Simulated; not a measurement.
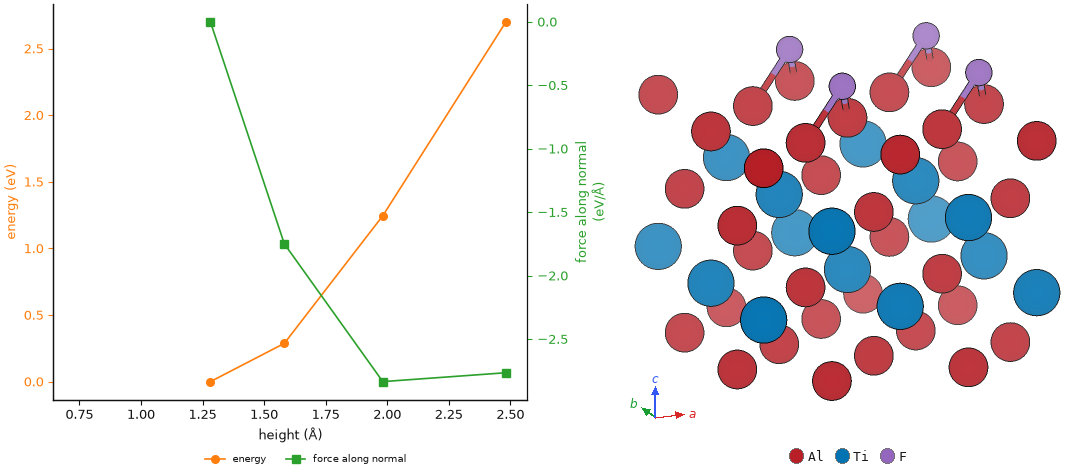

Plotted: energy and force along normal against height for F lifted off a slab of content Ti₂Al₆. The slab (repeated in the plane, vacuum cut away) is drawn beside the plot.

The given structure:
```xyz
9
Lattice="3.9333 0.0000 0.0000 0.0000 4.0077 0.0000 0.0000 0.0000 25.0747" Properties=species:S:1:pos:R:3 pbc="T T T"
Al    1.9667    0.0000    8.5001
Al    0.0000    2.0038    8.5001
Ti    0.0000    0.0000   10.3955
Al    1.9667    2.0038   10.6008
Al    0.0000    2.0038   12.5175
Ti    1.9667    0.0000   12.6848
Al    0.0000    0.0000   14.6348
Al    1.9667    2.0038   14.6391
F     3.2778    2.6718   15.9207
```

Computed with an electronic-structure code: energy and normal force of an adatom against its height over the highest atom of the given rigid slab, above the lowest point of a coarse grid of places, energies count from that point, plane waves with PAW datasets, Γ-centred k mesh. Level: PBE, no spin polarisation.

- wave cutoff: 420 eV
- k mesh: 7×7×1
- occupations: Gaussian
- smearing width: 0.1 eV
- boundary: dipole corrected
- adsorbate: F

The points at height 0.732 Å and 0.982 Å are left out of the plot. What values does the calculation give there?

```csv
height (Å),energy (eV),force along normal (eV/Å)
0.732,1.397,5.303
0.982,0.386,2.727
```

Limits of the calculation: no spin polarisation, a magnetic state may lie lower; without spin the lifted atom lies too high; xc potential rough in thin density.

Wall time of the runs with 9 atoms in the input: PBE single point (5 runs), 40 to 44 s each; PBE relaxation, 2.8 min. They ran on one thread of Intel Xeon Platinum 8488C (Sapphire Rapids). Launch command: `dft run input.yaml --threads 1 --pin off --max-ram 2560MiB --backend cpu --events-out ev --progress --plain --runs-dir out`. Each time covers all that its run computed. The hosts were shared, and the program was a development build.
